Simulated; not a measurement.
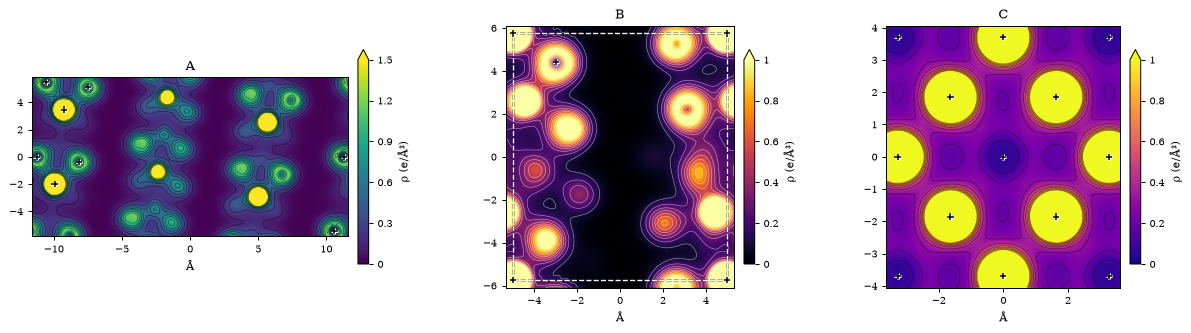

The valence pseudo-density of 3 systems, each on a plane through atoms (crosses mark nuclei in the plane).

Method: DFT PBE, scalar-relativistic, plane waves, PAW.

System 1: MoS2, the (111) plane of the conventional cell. Space group R3m; a cell that goes back to a database of computed crystals (as listed there, or changed since), not necessarily the ambient phase; computed without spin polarisation.

```xyz
9
Lattice="3.1852 0.0000 0.0000 -1.5926 2.7584 0.0000 0.0000 0.0000 22.3150" Properties=species:S:1:pos:R:3 pbc="T T T"
Mo    1.5926    0.9195    7.4333
Mo    0.0000    1.8390   14.8716
Mo    0.0000    0.0000   22.3101
S     0.0000    1.8390    1.5576
S     0.0000    0.0000    8.9958
S     1.5926    0.9195   16.4343
S     0.0000    0.0000    5.8709
S     1.5926    0.9195   13.3091
S     0.0000    1.8390   20.7476
```

System 2: Al3Ni5, the (001) plane of the conventional cell. Space group Cmmm; a cell that goes back to a database of computed crystals (as listed there, or changed since), not necessarily the ambient phase; computed pressure about 7 GPa in this cell; computed without spin polarisation.

```xyz
16
Lattice="6.5557 0.0000 0.0000 0.0000 7.4009 0.0000 0.0000 0.0000 3.7253" Properties=species:S:1:pos:R:3 pbc="T T T"
Al    0.0000    3.7005    0.0000
Al    3.2778    0.0000    0.0000
Al    0.0000    1.6375    1.8626
Al    3.2778    5.3380    1.8626
Al    0.0000    5.7634    1.8626
Al    3.2778    2.0629    1.8626
Ni    0.0000    0.0000    0.0000
Ni    3.2778    3.7005    0.0000
Ni    1.6389    1.8502    0.0000
Ni    4.9168    5.5507    0.0000
Ni    1.6389    5.5507    0.0000
Ni    4.9168    1.8502    0.0000
Ni    1.8087    0.0000    1.8626
Ni    5.0865    3.7005    1.8626
Ni    1.4692    3.7005    1.8626
Ni    4.7470    0.0000    1.8626
```

System 3: CuMo12S26 (cell with a defect), the (101) plane of the calculation cell. Spin-polarised.

```
Cu Mo S
1.0
    -1.59259   -6.43637   -7.43833
    -4.77776    4.59741   -7.43833
     6.37035    1.83896   -7.43833
Cu Mo S
1 12 26
Direct
  0.92330 0.76945 0.30791
  0.84645 0.53396 0.62026
  0.68781 0.08180 0.23106
  0.61092 0.84822 0.54152
  0.46140 0.38531 0.15395
  0.23565 0.69260 0.07242
  0.76933 0.30756 0.92378
  0.53916 0.61549 0.84602
  0.38413 0.15443 0.46211
  0.30828 0.92364 0.76874
  0.15691 0.45708 0.38668
  0.00207 0.00306 0.99554
  0.07749 0.23028 0.69289
  0.51985 0.36601 0.90447
  0.44023 0.13656 0.21221
  0.29040 0.67375 0.82485
  0.21184 0.44412 0.13536
  0.05928 0.98088 0.74888
  0.82760 0.28638 0.67502
  0.36426 0.90543 0.51935
  0.13473 0.21041 0.44389
  0.98434 0.75243 0.05689
  0.90628 0.51843 0.36896
  0.75075 0.05799 0.98258
  0.59797 0.59690 0.59645
  0.67228 0.83049 0.29089
  0.66008 0.50623 0.04469
  0.58135 0.27767 0.35331
  0.43152 0.81484 0.96597
  0.35142 0.58369 0.27492
  0.20035 0.12197 0.88996
  0.96869 0.42750 0.81614
  0.50535 0.04651 0.66043
  0.27582 0.35150 0.58497
  0.12233 0.89043 0.19490
  0.04428 0.65644 0.50695
  0.89030 0.19757 0.12215
  0.73753 0.73645 0.73603
  0.81028 0.96849 0.42889
```

Question: Match each panel to its system.

Answer: Panel A is system 1, MoS2: the plane holds Mo and S. Mo–S (2.41 Å): ρ at the midpoint is about 0.6 e/Å³. Panel B is system 3, CuMo12S26: the plane holds Cu and S. Cu–S (2.42 Å): ρ is about 0.43 e/Å³ halfway. Panel C is system 2, Al3Ni5: the plane holds Al and Ni. Ni–Ni (2.47 Å): ρ at the midpoint is about 0.35 e/Å³.

Wall times: PBE single point (8 atoms), 48 s on 2 threads of Intel Xeon at 2.5 GHz (Skylake/Cascade Lake); PBE cell relaxation (3 atoms), 4.6 min on one thread of Intel Xeon Platinum 8488C (Sapphire Rapids); PBE relaxation (39 atoms), 10 min on 4 threads of AMD EPYC (Zen 3). Launch command of the longest: `dft run input.yaml --threads 4 --pin off --max-ram 10240MiB --backend cpu --events-out ev --progress --plain --runs-dir out`. This isn't a like-for-like benchmark. The hosts were shared with other jobs. The program was a development build.
